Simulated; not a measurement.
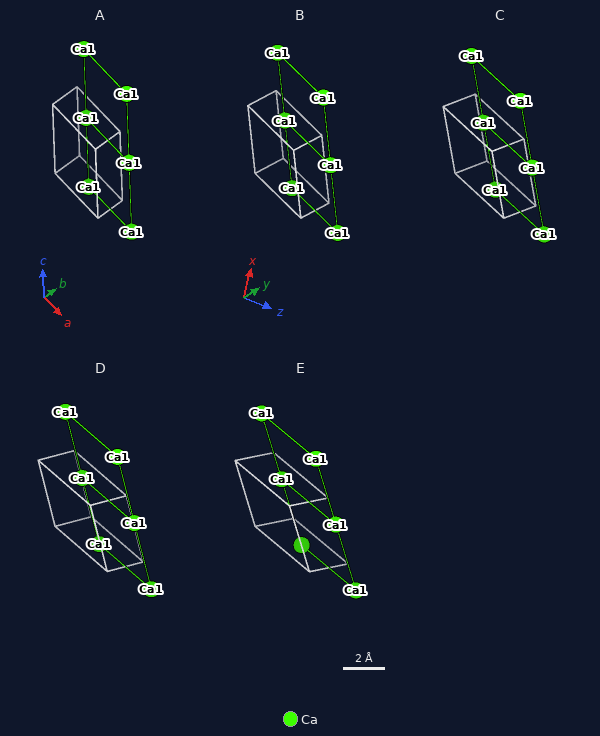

A scan of crystalline Ca (I4/mmm) along one coordinate. x, y and z are the Cartesian axes of the input. The picture is a ball-and-stick view of the cell of the calculation, repeated 2 × 1 × 2 with one cell outlined, seen slightly off an axis.

The calculation used DFT r2SCAN, scalar-relativistic, plane waves, PAW. (plane-wave cutoff 500 eV; k-point mesh 18 × 18 × 18; occupations gaussian; smearing width 0.15 eV; no spin polarisation). Energies (free energies at the smearing named) are counted from the cell as listed in its source, which wasn't relaxed.

> Which coordinate changes from frame to frame?

The ratio of the cell's length along z to its lengths across, counted as 1 for the reference, is changed at fixed volume (a c/a path), with the atoms kept at their fractional coordinates. In the frames the relative ratio is 0.80 (A), 0.92 (B), 1.05 (C), 1.20 (D), 1.30 (E). Their energies are 39.8 meV/atom, 1.7 meV/atom, −0.3 meV/atom, −6.2 meV/atom, −11.4 meV/atom.

Run times: 9 of the runs behind this (r2SCAN single point) took 8.6 to 10 s of wall time each (median 8.8 s), on one thread (processor not recorded). Launch command: `dft run input.yaml --threads 1 --pin off --max-ram 1228MiB --backend cpu --events-out ev --progress --plain --runs-dir out`. The program was a development build.
